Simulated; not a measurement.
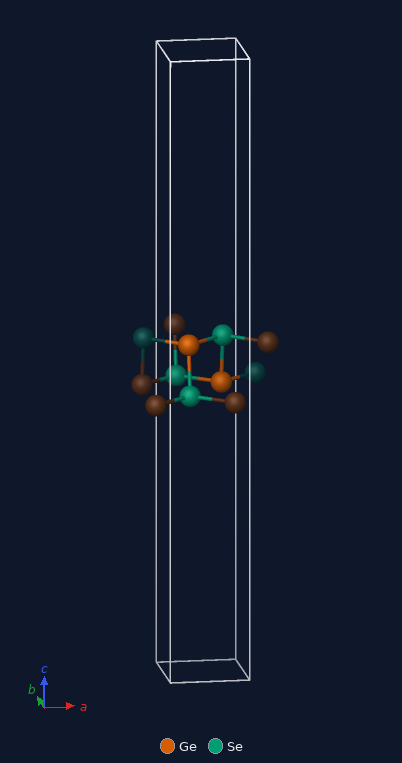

View from the side at a slight tilt, drawn as a ball-and-stick model. The parallelepiped is the simulation cell. Atoms just outside the outline that bond to atoms inside are added, in fainter colours.

GeSe, a = 3.96 Å, b = 4.45 Å, c = 31.56 Å, α = 90.00°, β = 90.00°, γ = 90.00°.

Results below were computed with DFT PBE+D3(BJ), scalar-relativistic, plane waves, PAW; the settings were E_cut = 420 eV, an 8×6×1 mesh of k-points, Gaussian smearing of 0.02 eV, no spin polarisation.

Classify it as metallic or gapped, with the value.

Answer. A semiconductor at this level, with a gap of 1.33 eV, direct.

The cell started as a structure based on an entry of the Crystallography Open Database, from which a slab or single sheet was cut. The cell was then strained or its atoms displaced on purpose. The atoms were relaxed in a fixed cell with the program, DFT PBE+D3(BJ), scalar-relativistic, plane waves, PAW.

Cost: the PBE+D3(BJ) relaxation behind this (4 atoms in its input) took 2.4 min (wall time) on 2 threads of Intel Xeon Platinum 8259CL (Skylake/Cascade Lake), with a peak memory of 1 GiB. The host was shared, and the program was a development build.
